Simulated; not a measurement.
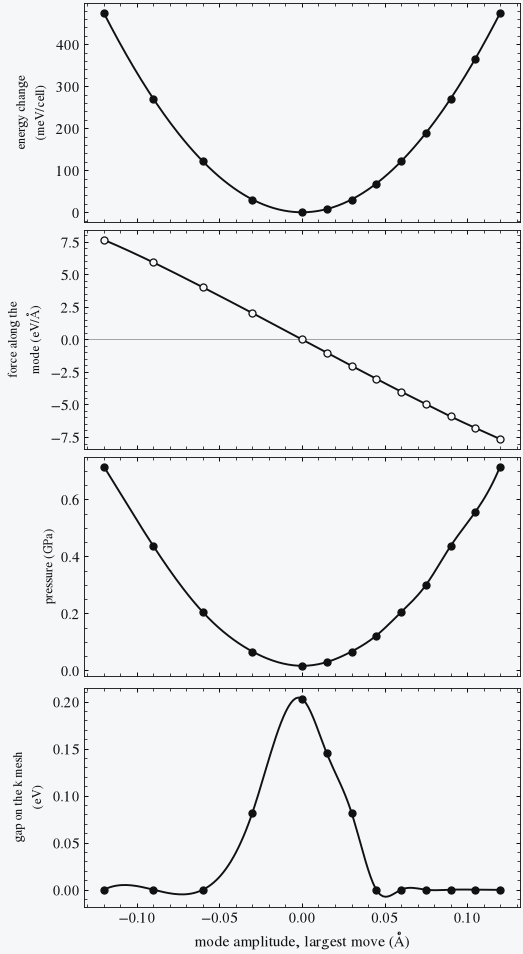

Calculation: a normal mode of the cell frozen into a crystal at growing amplitude, by plane-wave density functional theory with PAW datasets, free energies less that of the undisturbed cell, pressure positive in compression; scalar-relativistic. Level: LDA, no spin polarisation.

- wave cutoff: 420 eV
- k mesh: 10×10×10
- occupations: Gaussian
- smearing width: 0.03 eV
- k shift: (0, 0, 0) (mesh steps)
- start: relaxed

Structure:
```xyz
4
Lattice="-3.3013 3.3013 1.9084 3.3013 -3.3013 1.9084 3.3013 3.3013 -1.9084" Properties=species:S:1:pos:R:3 pbc="T T T"
Si    1.1808    1.1808    0.0000
Si    2.1205    2.1205    1.9084
Si    2.1205   -2.1205    1.9084
Si   -2.1205    2.1205    1.9084
```

Displacement pattern for amplitude 1 (x, y, z for each atom, in the order of the cell):
```tsv
atom	x	y	z
Si1	-0.71	-0.71	0.00
Si2	0.71	0.71	0.00
Si3	-0.71	0.71	0.00
Si4	0.71	-0.71	0.00
```

Caption: Energy change, force along the mode, pressure and gap on the k mesh against mode amplitude for Si, space group I4/mmm (No. 139).

The points at mode amplitude −0.09, −0.03, 0.06 and 0.12 follow from computed ones by symmetry.

The energy rises on both sides of the starting structure, which is therefore the lowest of these points. The energy change is 474.0 meV/cell at mode amplitude −0.120 Å and 474.0 meV/cell at 0.120 Å; the lowest computed point is at mode amplitude 0.000 Å (0.0 meV/cell), in a single well. The force along the mode falls from 7.7 eV/Å at mode amplitude −0.120 Å to −7.7 eV/Å at 0.120 Å, and changes sign near 0.000 Å. The pressure goes from 0.715 GPa at mode amplitude −0.120 Å to 0.715 GPa at 0.120 Å, not monotonically, with a low of 0.016 GPa at 0.000 Å. The gap on the k mesh is closed at 9 of the 13 points and is largest, 0.203 eV, at 0.000 Å.

Caveats: narrow smearing for a metal.

Cost: 9 of the runs behind this (LDA single point; inputs of 4 atoms) took 4.5 to 7 s of wall time each (median 5.6 s), on 2 threads of Intel Xeon Platinum 8375C (Ice Lake) or Intel Xeon at 2.5 GHz (Skylake/Cascade Lake). Launch command: `dft run input.yaml --threads 2 --pin off --max-ram 5120MiB --backend cpu --events-out ev --progress --plain --runs-dir out`. The hosts were shared, and the program was a development build.
